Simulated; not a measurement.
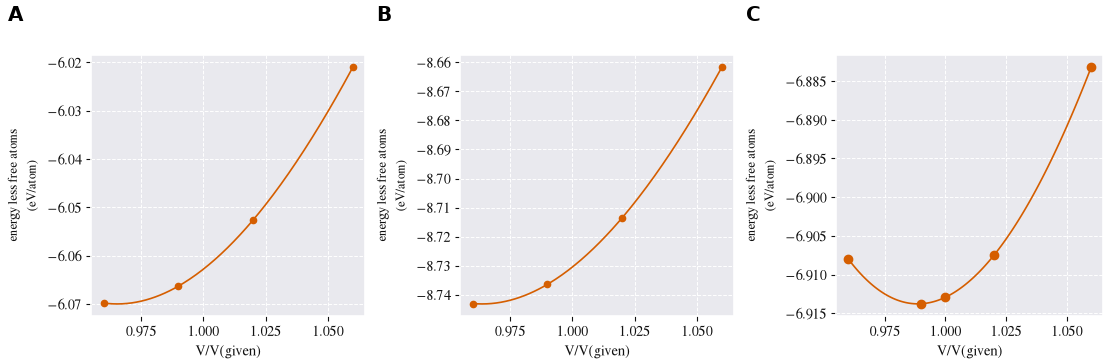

Each panel shows the energy less free atoms against V/V(given) for one of these solids: TiAl, P4/mmm (No. 123), 16.3 Å³/atom; TiSi₂, Fddd (No. 70), 14.0 Å³/atom; ZrRh, Pm-3m (No. 221), 17.9 Å³/atom.

Computed with an electronic-structure code: periodic Kohn-Sham DFT of a crystal at fixed atoms, scaled to the stated factor times the given cell; pressure positive in compression, energy less spherical unpolarised free atoms. Level: PBEsol.

Q: Match the panels to the solids.

A: A is TiAl (energy less free atoms from −6.0698 eV/atom to −6.0210 eV/atom); B is ZrRh (energy less free atoms from −8.7430 eV/atom to −8.6617 eV/atom); C is TiSi₂ (energy less free atoms from −6.9138 eV/atom to −6.8832 eV/atom, V0 13.8 Å³/atom, B0 153 GPa).

For TiAl, limits of the calculation: the atomic fractions, and in a volume scan the shape, are frozen while scaling, which makes layered, chain and framework solids too stiff.

For TiSi₂, limits of the calculation: the atomic fractions, and in a volume scan the shape, are frozen while scaling, which makes layered, chain and framework solids too stiff.

Run times: 13 timed runs behind this (inputs of 2 to 6 atoms) took 21 to 78 s of wall time each (median 30 s), on 1 to 2 threads of Arm Neoverse N1 or Arm Neoverse V1. The hosts were shared with other jobs. The program was a development build.
